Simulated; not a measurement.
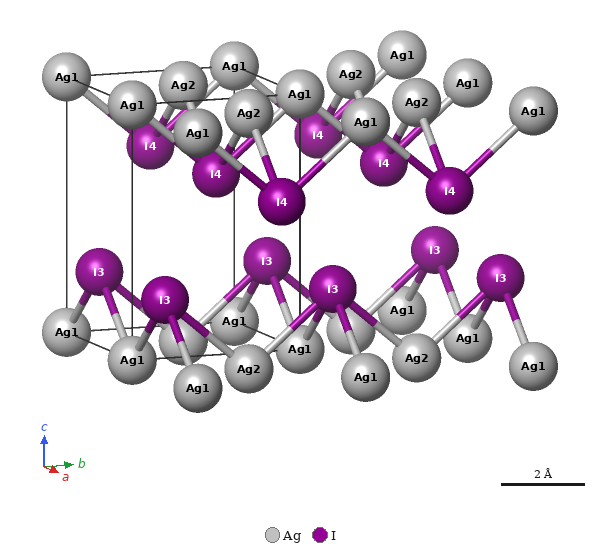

The structure (ball-and-stick view of the cell of the calculation, repeated 2 × 2 × 1, seen slightly off an axis; atoms are numbered from 1 in the order of the input).

# Single-point calculation, with input and output: AgI

The run: single-point calculation of AgI (4 atoms in the cell). Method and program: DFT PBE, spin-orbit coupling, plane waves, PAW.

The structure derives from an entry of the Crystallography Open Database. It belongs to a series of runs on one base structure; here: volume × 0.96, atoms carried along. Figures and captions count atoms from 1; the log counts them from 0 in places.

Log
```
band count auto-derived: 108 (N_el = 72.0; filled up to band 72; 88 without output.topological_invariants, output.pair_interaction, output.eigenstates.de_dk, output.active_space.bands or, under a hybrid functional, output.transmission)
Engine: dft, aarch64-unknown-linux-gnu
Pseudopotentials: kind: paw_fr
Pseudopotential: Ag, paw_fr, valence charge 19, recommended cutoff 420 eV (normal), Ag.paw#standard-fr
Pseudopotential: I, paw_fr, valence charge 17, recommended cutoff 420 eV (normal), I.paw#standard-fr
Functional definition: PBE
  parameter kappa = 0.804
  parameter beta = 0.06672455060314922
  exchange = pbe_x(kappa = kappa, mu = beta*pi^2/3)
  correlation = pbe_c(beta = beta)
non-collinear run that drives no moment, with spin-orbit: no starting moment large enough to seed its density (crystal.atoms[].spin), no starting occupations that ask for one, no magnetisation constraint and no magnetic field, so the semilocal B_xc is pinned to zero
Crystal: 4 atoms, lattice volume = 120.824 Å³
Basis set: ecut = 420 eV, 2405 PW (Γ), exchange–correlation on 60×60×90 points (8 copies of the dense FFT grid, shifted against one another)
Bands: 108, of which v1, the nominal top of the filled ones, is band 72 counted from 1 (71 counted from 0)
Symmetry: 16 space group operations + 16 with time reversal
Magnetic group: BNS 129.412 (UNI 1072), of the structure as read, at distance tolerance 4.9e-5 Å
k-points: 18 of 64
Projection manifold: j_resolved (fully-relativistic pseudo-atomic orbitals)
Non-local potential: Ag, projectors of the file, l = 0: 3, l = 1: 4, l = 2: 4, l = 3: 2
Non-local potential: I, projectors of the file, l = 0: 2, l = 1: 4, l = 2: 4, l = 3: 4
PAW form: soft (Blöchl's): semilocal exchange-correlation on the pseudo side does not see the compensation charge
PAW one-centre angular grid: Ag, 590 points (default); XC on 96 Gauss nodes
PAW one-centre angular grid: I, 590 points (default); XC on 96 Gauss nodes
Initial density: superposition of atomic densities (chi_scale 0.1, normalization cell, long waves kept (reshape's long-wave potential 0.12 eV rms))
Initial wavefunctions: pseudopotential atomic-orbital guess
Functional: x = pbe(κ = 0.804, μ = 0.2195149727645171), c = pbe(β = 0.06672455060314922)
SCF iter   1: F=—  HF=-30221.427645 eV  |F-HF|=—  |Δ(HF+E_count)|=         —  Δρ=5.59e-2  dr2=1.10e1  dr2_m=0.00e0 (ungated)  ethr=3.10e-3  |M|=0.00e0 ∫|m|=0.00e0 μB  |m|>n=0.0e0 m-floor=0.0e0 τ_xc=0.0e0  β_m=0.30  ⟨swp⟩=7.6  Hψ=5026  notcnv=0  defer=322
preconditioner: auto → Resta (q_TF=auto, 2.503 Å⁻¹)  ε∞=3.0  [insulator: Δε(μ)=0.626 eV  Ē_g=14.355 eV  σ=0.050 eV  W_gap=1.00  n_scr=36 (ndim 8)  ℏωp=20.3 eV  f_vac=0.128  D(μ)=0.00/eV (n_scr^D=0)  ε∞_Penn≈3.0]
spin=Noncollinear: Resta preconditioning applied to the charge; magnetization (m_x, m_y, m_z) channels mix plain (no charge-response kernel on spin).
SCF iter   2: F=—  HF=-30219.144985 eV  |F-HF|=—  |Δ(HF+E_count)|=    2.28e0  Δρ=2.28e-2  dr2=2.36e0  dr2_m=0.00e0 (ungated)  ethr=3.10e-3  |M|=0.00e0 ∫|m|=0.00e0 μB  |m|>n=0.0e0 m-floor=0.0e0 τ_xc=0.0e0  β_m=0.41  ⟨swp⟩=3.6  Hψ=1607  notcnv=0  defer=532
SCF iter   3: F=—  HF=-30218.564729 eV  |F-HF|=—  |Δ(HF+E_count)|=   5.80e-1  Δρ=7.23e-3  dr2=6.54e-2  dr2_m=0.00e0 (ungated)  ethr=3.10e-3  |M|=0.00e0 ∫|m|=0.00e0 μB  |m|>n=0.0e0 m-floor=0.0e0 τ_xc=0.0e0  β_m=0.56  ⟨swp⟩=2.7  Hψ=1219  notcnv=0  defer=530
SCF iter   4: F=—  HF=-30218.563199 eV  |F-HF|=—  |Δ(HF+E_count)|=   1.53e-3  Δρ=1.63e-3  dr2=2.74e-3  dr2_m=0.00e0 (ungated)  ethr=9.08e-5  |M|=0.00e0 ∫|m|=0.00e0 μB  |m|>n=0.0e0 m-floor=0.0e0 τ_xc=0.0e0  β_m=0.71  ⟨swp⟩=2.9  Hψ=1706  notcnv=0  defer=530
SCF iter   5: F=—  HF=-30218.565153 eV  |F-HF|=—  |Δ(HF+E_count)|=   1.95e-3  Δρ=5.14e-4  dr2=4.14e-4  dr2_m=0.00e0 (ungated)  ethr=3.81e-6  |M|=0.00e0 ∫|m|=0.00e0 μB  |m|>n=0.0e0 m-floor=0.0e0 τ_xc=0.0e0  β_m=0.80  ⟨swp⟩=2.4  Hψ=1022  notcnv=0  defer=530
SCF iter   6: F=—  HF=-30218.565435 eV  |F-HF|=—  |Δ(HF+E_count)|=   2.82e-4  Δρ=1.50e-4  dr2=3.61e-5  dr2_m=0.00e0 (ungated)  ethr=5.75e-7  |M|=0.00e0 ∫|m|=0.00e0 μB  |m|>n=0.0e0 m-floor=0.0e0 τ_xc=0.0e0  β_m=0.90  ⟨swp⟩=2.0  Hψ=1031  notcnv=0  defer=530
SCF iter   7: F=—  HF=-30218.565452 eV  |F-HF|=—  |Δ(HF+E_count)|=   1.71e-5  Δρ=3.74e-5  dr2=1.78e-6  dr2_m=0.00e0 (ungated)  ethr=5.01e-8  |M|=0.00e0 ∫|m|=0.00e0 μB  |m|>n=0.0e0 m-floor=0.0e0 τ_xc=0.0e0  β_m=0.95  ⟨swp⟩=2.0  Hψ=1101  notcnv=0  defer=530
SCF iter   8: F=—  HF=-30218.565457 eV  |F-HF|=—  |Δ(HF+E_count)|=   4.99e-6  Δρ=9.76e-6  dr2=1.26e-7  dr2_m=0.00e0 (ungated)  ethr=2.48e-9  |M|=0.00e0 ∫|m|=0.00e0 μB  |m|>n=0.0e0 m-floor=0.0e0 τ_xc=0.0e0  β_m=0.91  ⟨swp⟩=2.0  Hψ=1211  notcnv=0  defer=530
SCF iter   9: F=-30218.565458 eV  HF=-30218.565458 eV  |F-HF|=2.87e-8  |Δ(HF+E_count)|=   2.59e-7  Δρ=2.42e-6  dr2=1.13e-8  dr2_m=0.00e0 (ungated)  ethr=1.39e-10  |M|=0.00e0 ∫|m|=0.00e0 μB  |m|>n=0.0e0 m-floor=0.0e0 τ_xc=0.0e0  ⟨swp⟩=14.6  Hψ=6211  notcnv=0
Converged-ψ floor refinement (derivative, response, wavefunction or occupation consumer): ⟨swp⟩=8.3  Hψ=8393  notcnv=0
SCF 1 converged in 9 iterations: F = -30218.565458 eV  dr2 = 1.13e-8
  greatest PAW one-centre occupation: 1.000 electrons in one spin orbital (limit 2), on the Ag atom at site 1 (counted from 0), in its partial waves of l = 0
```

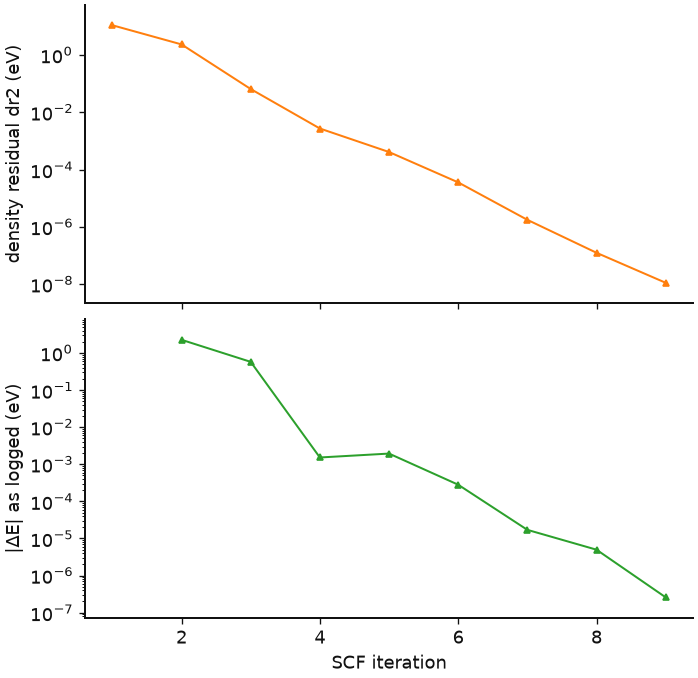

Convergence of the self-consistent field: density residual dr2 and size of the energy change against the SCF iteration. The residual falls at every step.

```
NSCF: frozen V_eff on 3 k-points
SCF converged after 9 iterations
Magnetization: |M| = 0.0000 μB,  M = (+0.0000, +0.0000, +0.0000) μB
Absolute magnetization: 0.0000 μB (∫|m|)
  site 0: m = (+0.0000, +0.0000, +0.0000) μB, |m| = 0.0000 μB  (R = 1.18 Å)
  site 1: m = (+0.0000, +0.0000, +0.0000) μB, |m| = 0.0000 μB  (R = 1.18 Å)
  site 2: m = (+0.0000, +0.0000, +0.0000) μB, |m| = 0.0000 μB  (R = 1.18 Å)
  site 3: m = (+0.0000, +0.0000, +0.0000) μB, |m| = 0.0000 μB  (R = 1.18 Å)
Free energy (F): -30218.565458 eV
Harris-Foulkes:  -30218.565458 eV  (|F-HF|=2.87e-8)
Internal energy: -30218.565458 eV  (E = F + TS)
E sigma→0 (E₀):  -30218.565458 eV
Fermi energy:    9.287501 eV
--- Per-component energies (eV) ---
  E_band       = -1452.816802
  E_kinetic    = 1435.409507
  E_local      = -11102.241609  (includes V_loc(G=0)·N_el)
  E_nonlocal   = -19.043645
  E_hartree    = 5309.715995
  E_xc         = -624.763964
  E_vxc        = -725.327967  (∫ρ·V_xc dr)
  E_paw        = -17450.106759  (= ΣΔE_a)
  E_vpaw       = -1661.044830  (= ΣTr[D̂ρ^β])
  E_aug_tail   = 0.000542  (compensation charges beyond the density's cutoff)
  E_ewald      = -7767.535525
  E_smearing   = -0.000000  (= −TS)
  E_closure    = -0.000000  (closes the sum)
  Σ components = -30218.565458   (vs F -30218.565458, Δ=0.00e0)
--- Forces (eV/Å), atoms counted from 1 ---
  atom   1  Ag     0.00000000     0.00000000     0.00000000
  atom   2  Ag     0.00000000     0.00000000    -0.00000000
  atom   3  I      0.00000000     0.00000000     0.34183425
  atom   4  I      0.00000000     0.00000000    -0.34183425
  max |Σ_I F_I| component: 0.00e0 eV/Å
--- Stress (GPa, compression-positive) ---
        3.094241       0.000000       0.000000
        0.000000       3.094241       0.000000
        0.000000       0.000000       3.312846
  P = ⅓ Tr σ = 3.1671 GPa (31.671 kbar)
--- Band table (eV; the first three rows and the last of 18) ---
  k-point 0: bands = ["-82.3968", "-82.3968", "-82.3928", "-82.3928", "-49.4502", "-49.4502", "-49.4340", "-49.4340", "-44.3831", "-44.3831", "-44.3499", "-44.3499", "-44.3438", "-44.3438", "-44.3417", "-44.3417", "-37.3446", "-37.3446", "-37.3445", "-37.3445", "-37.3024", "-37.3024", "-37.3023", "-37.3023", "-35.6354", "-35.6354", "-35.6353", "-35.6353", "-35.6183", "-35.6183", "-35.6177", "-35.6177", "-35.5806", "-35.5806", "-35.5806", "-35.5806", "-4.5051", "-4.5051", "-3.8883", "-3.8883", "3.2018", "3.2018", "3.7986", "3.7986", "3.9312", "3.9312", "3.9393", "3.9393", "4.0484", "4.0484", "4.5723", "4.5723", "5.0302", "5.0302", "5.3867", "5.3867", "5.5272", "5.5272", "5.7216", "5.7216", "6.1992", "6.1992", "6.3652", "6.3652", "6.8110", "6.8110", "7.4350", "7.4350", "8.3855", "8.3855", "8.7521", "8.7521", "9.8229", "9.8229", "12.3378", "12.3378", "12.6015", "12.6015", "13.6113", "13.6113", "13.7776", "13.7776", "14.5536", "14.5536", "17.4850", "17.4850", "17.5528", "17.5528", "18.9953", "18.9953", "19.0135", "19.0135", "19.2710", "19.2710", "19.3961", "19.3961", "19.6731", "19.6731", "19.9488", "19.9488", "19.9562", "19.9562", "20.0920", "20.0920", "20.7884", "20.7884", "20.8928", "20.8928"]
  k-point 1: bands = ["-82.3968", "-82.3968", "-82.3928", "-82.3928", "-49.4501", "-49.4501", "-49.4340", "-49.4340", "-44.3831", "-44.3831", "-44.3498", "-44.3498", "-44.3438", "-44.3438", "-44.3417", "-44.3417", "-37.3447", "-37.3447", "-37.3444", "-37.3444", "-37.3025", "-37.3025", "-37.3022", "-37.3022", "-35.6354", "-35.6354", "-35.6353", "-35.6353", "-35.6183", "-35.6183", "-35.6177", "-35.6177", "-35.5806", "-35.5806", "-35.5805", "-35.5805", "-4.4262", "-4.4262", "-3.9819", "-3.9819", "3.2731", "3.2731", "3.7255", "3.7255", "3.8751", "3.8751", "3.8907", "3.8907", "4.0488", "4.0488", "4.6394", "4.6394", "5.0685", "5.0685", "5.3909", "5.3909", "5.6050", "5.6050", "5.7259", "5.7259", "6.1914", "6.1914", "6.5363", "6.5363", "6.9926", "6.9926", "7.1419", "7.1419", "8.0589", "8.0589", "8.4464", "8.4464", "10.6037", "10.6037", "12.4821", "12.4821", "12.6578", "12.6578", "13.8267", "13.8267", "14.0716", "14.0716", "14.0804", "14.0804", "15.9272", "15.9272", "18.0631", "18.0631", "18.2943", "18.2943", "18.3047", "18.3047", "18.6280", "18.6280", "18.8424", "18.8424", "20.1460", "20.1460", "20.2067", "20.2067", "20.2867", "20.2867", "20.6977", "20.6977", "22.3612", "22.3612", "22.6623", "22.6623"]
  k-point 2: bands = ["-82.3968", "-82.3968", "-82.3928", "-82.3928", "-49.4501", "-49.4501", "-49.4340", "-49.4340", "-44.3831", "-44.3831", "-44.3498", "-44.3498", "-44.3438", "-44.3438", "-44.3417", "-44.3417", "-37.3447", "-37.3447", "-37.3443", "-37.3443", "-37.3025", "-37.3025", "-37.3022", "-37.3022", "-35.6354", "-35.6354", "-35.6352", "-35.6352", "-35.6183", "-35.6183", "-35.6177", "-35.6177", "-35.5807", "-35.5807", "-35.5804", "-35.5804", "-4.2741", "-4.2741", "-4.1487", "-4.1487", "3.3862", "3.3862", "3.6108", "3.6108", "3.8226", "3.8226", "3.8537", "3.8537", "4.0491", "4.0491", "4.6939", "4.6939", "5.1023", "5.1023", "5.3950", "5.3950", "5.6906", "5.6906", "5.7299", "5.7299", "6.1788", "6.1788", "6.7969", "6.7969", "6.8914", "6.8914", "7.2880", "7.2880", "7.7100", "7.7100", "8.0402", "8.0402", "11.6199", "11.6199", "12.4884", "12.4884", "12.7849", "12.7849", "13.2601", "13.2601", "14.4255", "14.4255", "14.4477", "14.4477", "14.8032", "14.8032", "17.2942", "17.2942", "17.4763", "17.4763", "17.5892", "17.5892", "18.7242", "18.7242", "20.3054", "20.3054", "20.3232", "20.3232", "21.1668", "21.1668", "21.2813", "21.2813", "21.3608", "21.3608", "21.8087", "21.8087", "21.8146", "21.8146"]
  k-point 17: bands = ["-82.3948", "-82.3948", "-82.3948", "-82.3948", "-49.4422", "-49.4422", "-49.4422", "-49.4422", "-44.3708", "-44.3708", "-44.3708", "-44.3708", "-44.3387", "-44.3387", "-44.3387", "-44.3387", "-37.3445", "-37.3445", "-37.3445", "-37.3445", "-37.3023", "-37.3023", "-37.3023", "-37.3023", "-35.6352", "-35.6352", "-35.6352", "-35.6352", "-35.6180", "-35.6180", "-35.6180", "-35.6180", "-35.5804", "-35.5804", "-35.5804", "-35.5804", "-3.9177", "-3.9177", "-3.9177", "-3.9177", "3.7017", "3.7017", "3.7017", "3.7017", "4.2562", "4.2562", "4.2562", "4.2562", "4.4904", "4.4904", "4.4904", "4.4904", "4.7980", "4.7980", "4.7980", "4.7980", "5.4800", "5.4800", "5.4800", "5.4800", "5.7055", "5.7055", "5.7055", "5.7055", "6.1478", "6.1478", "6.1478", "6.1478", "6.8928", "6.8928", "6.8928", "6.8928", "13.0074", "13.0074", "13.0074", "13.0074", "13.3577", "13.3577", "13.3577", "13.3577", "15.1683", "15.1683", "15.1683", "15.1683", "15.3818", "15.3818", "15.3818", "15.3818", "19.2765", "19.2765", "19.2765", "19.2765", "21.0305", "21.0305", "21.0305", "21.0305", "21.2624", "21.2624", "21.2624", "21.2624", "21.2745", "21.2745", "21.2745", "21.2745", "23.1866", "23.1866", "23.1866", "23.1866"]
--- Löwdin populations: 4 sites ---
  site symbol       q [e]
     0     Ag     18.5533
     1     Ag     18.5533
     2      I     17.2929
     3      I     17.2929
  spilling = 0.004271 (of n_electrons = 72.000000)
--- Topological invariants of the lowest 72 bands, as many as the electrons (of this functional, at the state reached) ---
  Z2 = 0;(000), z4 = 0
  bands 72 and 73 are separated throughout the zone, as estimated from the states at the SCF's k-points
  smallest direct gap kept (no minimum is searched for): 1.0707 eV, known to 4.8e-4 eV, at k = (0.0000, 0.0000, 0.0000) in reciprocal vectors
  plane       ν
  k1 = 0      0
  k1 = 1/2    0
  k2 = 0      0
  k2 = 1/2    0
  k3 = 0      0
  k3 = 1/2    0
```

File populations.tsv
```
# site	symbol	l	j	q
# orbitals = lowdin
# n_electrons = 72.000000
# spilling = 0.004271
0	Ag	0_4S	0.5	1.995771
0	Ag	0_5S	0.5	0.626705
0	Ag	1_4P	0.5	1.999780
0	Ag	1_4P	1.5	3.999404
0	Ag	2_4D	1.5	3.976055
0	Ag	2_4D	2.5	5.955613
1	Ag	0_4S	0.5	1.995771
1	Ag	0_5S	0.5	0.626705
1	Ag	1_4P	0.5	1.999780
1	Ag	1_4P	1.5	3.999404
1	Ag	2_4D	1.5	3.976055
1	Ag	2_4D	2.5	5.955613
2	I	0_5S	0.5	1.940761
2	I	1_5P	0.5	1.831831
2	I	1_5P	1.5	3.520747
2	I	2_4D	1.5	3.999843
2	I	2_4D	2.5	5.999734
3	I	0_5S	0.5	1.940761
3	I	1_5P	0.5	1.831831
3	I	1_5P	1.5	3.520747
3	I	2_4D	1.5	3.999843
3	I	2_4D	2.5	5.999734
```

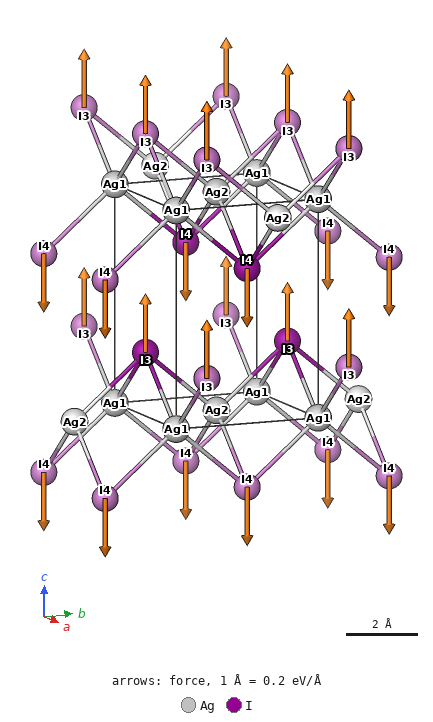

Forces on the atoms as orange arrows (ball-and-stick view of the cell of the calculation, seen slightly off an axis; neighbours outside the cell are drawn fainter; atoms are numbered from 1 in the order of the input). The largest act on I3, I4 (0.34 eV/Å). The geometry is not a stationary point of this energy.

This output came from the following input.

Input file
```yaml
crystal:
  lattice:
    - [4.3801900782, 0.0, 0.0]
    - [0.0, 4.3801900782, 0.0]
    - [0.0, 0.0, 6.2974905609]
  atoms:
    - { symbol: Ag, position: [0.0, 0.0, 0.0] }
    - { symbol: Ag, position: [0.5, 0.5, 0.0] }
    - { symbol: I, position: [0.5, 0.0, 0.2911764319] }
    - { symbol: I, position: [0.0, 0.5, 0.7088235681] }
basis:
  ecutwfc: 420
  ecutrho_ratio: 4
kpoints:
  mp_grid: { grid: [4, 4, 4] }
hamiltonian:
  xc: pbe
scf:
  occupations: { method: gaussian, width: 0.05 }
output:
  forces: true
  stress: true
  eigenvalues: true
  populations: true
  topological_invariants: true
magnetization:
  noncollinear: true
  spin_orbit: true
```

Run as:
```bash
dft run input.yaml --threads 8 --pin off --max-ram 15360MiB --backend cpu --events-out ev --progress --plain --runs-dir out
```

Summary

```tsv
quantity	value
outcome	converged
space group (tolerance 0.01 Å)	P4/nmm (129)
electrons treated	72
free energy	−30218.5655 eV
Fermi energy	9.288 eV
gap on the k-point mesh	1.07 eV
net moment of the cell	0.00 μB
integrated absolute moment	0.00 μB
pressure	3.17 GPa
largest force (length of the vector)	0.342 eV/Å
hardware	8 threads of Arm Neoverse V1, 24 GiB of memory available, shared host
wall time	39 s (CPU time 4.1 min)
peak memory	1.5 GiB
```
